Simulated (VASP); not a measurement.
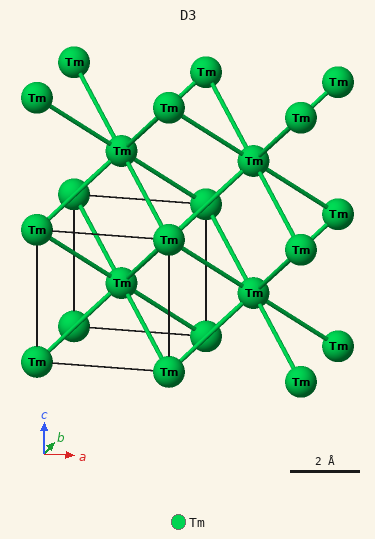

Solid Tm (set up in Im-3m), relaxed (cell and atoms) with several dispersion corrections. The picture shows the result with D3. Style: ball-and-stick. Shown: the conventional cell (2 times the calculation's cell), repeated 2 × 1 × 2 with one cell outlined, slightly off an axis. Lengths and directions refer to the drawn axes.

Computed with VASP 6.6.1: PBE, VASP PAW PBE potentials, recommended. (plane-wave cutoff 600 eV; k-point mesh 7 × 7 × 7; occupations fermi-dirac; smearing width 0.05 eV; collinear spin)

```tsv
dispersion correction	volume (Å³/atom)	a (Å)
D3	32.035	4.001
D3(BJ)	31.927	3.997
D4	?	?
rVV10	32.943	4.039
none	34.002	4.082
dDsC	32.513	4.021
D2	31.696	3.987
```

Fill in the missing row.

With D4 the volume falls between rVV10 (32.943) and none (34.002). The calculation gives 33.536 Å³/atom (a = 4.063 Å). In order of volume: D2 < D3(BJ) < D3 < dDsC < rVV10 < D4 < none; the spread is 7.3 %.

Timing: 7 timed runs behind this needed 1.7 to 8.5 min of wall time each (median 5.2 min), on one MPI rank of Intel Xeon 6975P-C (Granite Rapids). Among them: PBE+D4 cell relaxation, 1.7 min; PBE+D3(BJ) cell relaxation, 7.1 min. Each time covers all that its run computed. The hosts were shared, so the times are rough.
